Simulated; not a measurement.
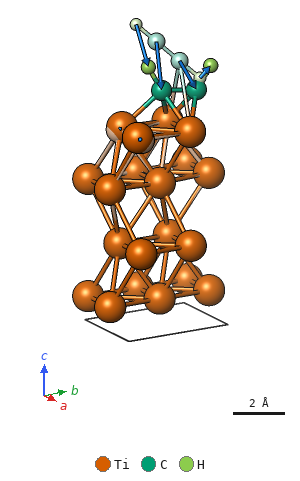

A constrained relaxation of a slab of composition Ti8HC (cut from the P6_3/mmc phase). The starting structure is drawn faded, the final one solid; blue arrows show the displacements, at their true length.

Style: ball-and-stick. Shown: the cell of the calculation, outlined in the plane, without the vacuum (origin shifted), slightly off an axis.

Case: 1 C2H2 a cell, tilted, over a hollow Ti-Ti-Ti site. The slab is the (0 0 1) face of Ti with C2H2 on it. 8 atoms are held fixed.

Computed with DFT PBE+D3(BJ), scalar-relativistic, plane waves, PAW.

Input
```yaml
crystal:
  lattice:
    - [5.772929951, 0.0, 0.0]
    - [-2.8864649755, 4.9995039918, 0.0]
    - [0.0, 0.0, 27.022723473]
  atoms:
    - { symbol: Ti, position: [0.3333333333, 0.1666666667, 0.29604714] }
    - { symbol: Ti, position: [0.3333333333, 0.6666666667, 0.29604714] }
    - { symbol: Ti, position: [0.8333333333, 0.1666666667, 0.29604714] }
    - { symbol: Ti, position: [0.8333333333, 0.6666666667, 0.29604714] }
    - { symbol: Ti, position: [0.1666666667, 0.3333333333, 0.3806811393] }
    - { symbol: Ti, position: [0.1666666667, 0.8333333333, 0.3806811393] }
    - { symbol: Ti, position: [0.6666666667, 0.3333333333, 0.3806811393] }
    - { symbol: Ti, position: [0.6666666667, 0.8333333333, 0.3806811393] }
    - { symbol: Ti, position: [0.3333333333, 0.1666666667, 0.4684729939] }
    - { symbol: Ti, position: [0.3333333333, 0.6666666667, 0.4684729939] }
    - { symbol: Ti, position: [0.8333333333, 0.1666666667, 0.4684729939] }
    - { symbol: Ti, position: [0.8333333333, 0.6666666667, 0.4684729939] }
    - { symbol: Ti, position: [0.1666666667, 0.3333333333, 0.5489557515] }
    - { symbol: Ti, position: [0.1666666667, 0.8333333333, 0.5489557515] }
    - { symbol: Ti, position: [0.6666666667, 0.3333333333, 0.5489557515] }
    - { symbol: Ti, position: [0.6666666667, 0.8333333333, 0.5489557515] }
    - { symbol: C, position: [-0.2379078988, -0.3339220554, 0.6737766269] }
    - { symbol: C, position: [-0.1112356276, -0.1561164587, 0.6447529054] }
    - { symbol: H, position: [-0.3491339924, -0.490056811, 0.6992588845] }
    - { symbol: H, position: [0.0, 0.0, 0.6192669473] }
basis:
  ecutwfc: 420
kpoints:
  mp_grid: { grid: [4, 4, 1] }
hamiltonian:
  xc: pbe
  dispersion: d3bj
scf:
  occupations: { method: gaussian, width: 0.1 }
output:
  forces: true
  eigenvalues: true
  write_density: true
  write_potential: true
  elf: true
  volumetric_format: npy
relax:
  adjacent_minimum: "off"
  f_tol: 0.04
  max_steps: 100
  constraints: [{ sites: [0, 1, 2, 3, 4, 5, 6, 7] }]
efield:
  axis: 3
  dipole_correction: true
  ramp_width: 0.04
```

Launched with:
```bash
dft run input.yaml --threads 4 --pin off --max-ram 10240MiB --backend cpu --events-out ev --progress --plain --runs-dir out
```

What happened in the run?

After 17 geometry steps the energy has fallen by 4.928 eV per cell of the calculation. The largest force component left free by the constraints goes from 1.1 to 0.031 eV/Å. C17 moves most: 1.94 Å at 12° to the normal (−c side). Largest moves by element: C 1.94 Å, H 1.76 Å, Ti 0.18 Å. The cell stays as it was. Among the contacts that change: Ti14–C17 3.938 → 2.203 Å, Ti15–C17 3.783 → 2.146 Å, Ti13–C18 3.567 → 2.136 Å, Ti16–C17 3.626 → 2.204 Å. New near contacts form, among them: Ti13–C18 (3.57 → 2.14 Å), Ti14–C17 (3.94 → 2.20 Å), Ti15–C17 (3.78 → 2.15 Å), Ti16–C17 (3.63 → 2.20 Å). Bond angles that change, for instance: Ti16–C18–H20 60.4° → 136.5°, C18–C17–H19 180.0° → 121.2°, Ti16–C18–C17 119.6° → 71.4°. Cost: 5 min on 4 threads of Intel(R) Xeon(R) 6975P-C (Granite Rapids), with other jobs on the host, peak memory 2.4 GiB.

Limits of the set-up: the periodic images lie only 5.8 Å apart, so the values are limited by the cell's size.
